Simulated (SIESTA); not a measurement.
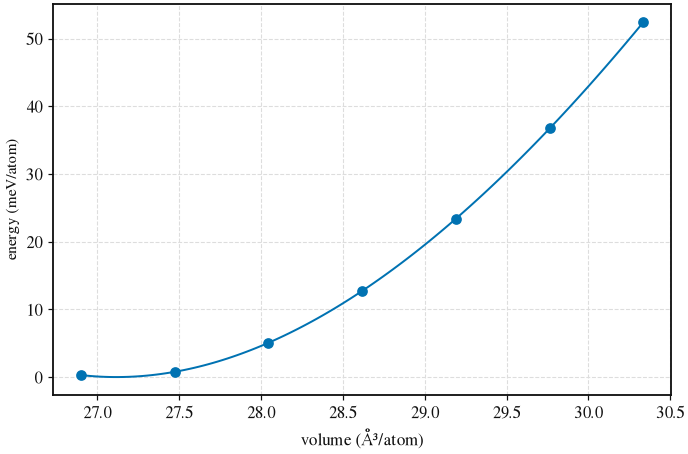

The plot gives the computed energy against volume for NiI₂, space group R-3m (No. 166).

Structure:
```xyz
3
Lattice="1.9460 1.1235 6.5447 -1.9460 1.1235 6.5447 0.0000 -2.2470 6.5447" Properties=species:S:1:pos:R:3 pbc="T T T"
I     0.0000    0.0000   14.7255
I     0.0000    0.0000    4.9085
Ni    0.0000    0.0000    0.0000
```

Computed with SIESTA 5.4.2: DFT in numerical atomic orbitals with pseudopotentials, collinear spins; energies at scaled volumes of the given cell, shape and fractions fixed, counted from the fit's minimum, third-order Birch-Murnaghan fit. Level: PBE, collinear spin.

- k mesh: 6×6×6
- occupations: Fermi–Dirac
- smearing width: 0.05 eV
- potentials: PseudoDojo 0.4 standard, converted to PSML
- program settings: basis DZP, mesh cutoff 800 Ry

From this curve and the settings, what does the calculation give for the pressure and cell moment at the same points?

The pressure falls from 0.45 GPa at volume 26.90 Å³/atom to −4.71 GPa at 30.34 Å³/atom, and changes sign near 27.13 Å³/atom. The cell moment rises from 1.97 μB at volume 26.90 Å³/atom to 2.00 μB at 30.34 Å³/atom.

```
volume (Å³/atom)  pressure (GPa)  cell moment (μB)
           26.90            0.45              1.97
           27.47           -0.68              1.98
           28.05           -1.68              1.99
           28.62           -2.56              1.99
           29.19           -3.38              2.00
           29.76           -4.08              2.00
           30.34           -4.71              2.00
```

Caveats: short basis over semicore shells; the atomic fractions, and in a volume scan the shape, are frozen while scaling, which makes layered, chain and framework solids too stiff.

Time and hardware: the PBE equation of state behind this (3 atoms in its input) took 13 min of wall time on one thread of Arm Neoverse V2. The host was shared, so the time is rough.
